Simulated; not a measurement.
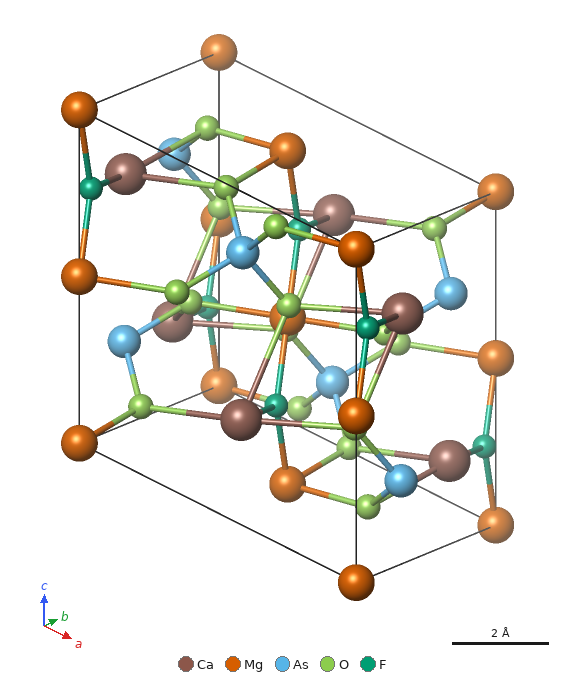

Shown here is a ball-and-stick view of the crystal, taken slightly off an axis. Thin lines show the conventional unit cell, with boundary atoms drawn in all their periodic places.

CaMgAsO$_{4}$F, space group C2/c (No. 15), a = 6.698 Å, b = 8.944 Å, c = 7.065 Å, α = 90.00°, β = 113.43°, γ = 90.00°. The model was built from a structure listed in the Materials Project. Earlier steps of the study may have refined or changed the cell and positions. It went into a calculation with the program.

This one geometry was computed with an electronic-structure code (DFT, plane waves, PAW) at five levels of theory: PBE0, HSE06, PBE with spin-orbit coupling, PBE and r2SCAN. It was relaxed beforehand with r2SCAN.

Which level gives the highest pressure at this volume, and what does that say about its equilibrium volume?

Answer. Highest: PBE with spin-orbit coupling (5.6 GPa) and PBE (5.6 GPa), which points to the largest equilibrium volume. Lowest, with the smallest volume: PBE0 (0.0 GPa), HSE06 (0.1 GPa) and r2SCAN (0.0 GPa). Levels within 0.5 GPa of each other can't be told apart.

How does the band gap change with the level of theory?

Answer. PBE: a gap of 4.44 eV, direct; PBE with spin-orbit coupling: a gap of 4.44 eV, direct; r2SCAN: a gap of 5.11 eV, direct; HSE06: a gap of 6.32 eV, direct; PBE0: a gap of 7.07 eV, direct.

Collect the results in a table.

Answer.
| level | cutoff (eV) | k-mesh of the run's cell | gap (eV) | pressure (GPa) |
| --- | --- | --- | --- | --- |
| PBE0 | 420 | 4×4×2 | 7.07 | 0.0 |
| HSE06 | 420 | 4×4×2 | 6.32 | 0.1 |
| PBE with spin-orbit coupling | 420 | 6×6×4 | 4.44 | 5.6 |
| PBE | 420 | 6×6×4 | 4.44 | 5.6 |
| r2SCAN | 500 | 6×6×4 | 5.11 | 0.0 |

Gaps are taken on the k-mesh or band path of each run.

Run times: 5 timed runs behind this (inputs of 16 atoms) needed 33 s to 2.4 min of wall time each (median 42 s), on one NVIDIA H100 GPU, with 2 threads of AMD EPYC 7R13 (Zen 3). Among them: PBE band structure, 36 s; r2SCAN single point, 42 s; PBE0 single point, 1.9 min; HSE06 single point, 2.4 min. Each time covers all that its run computed. The hosts were shared, so the times are rough. The program was a development build.
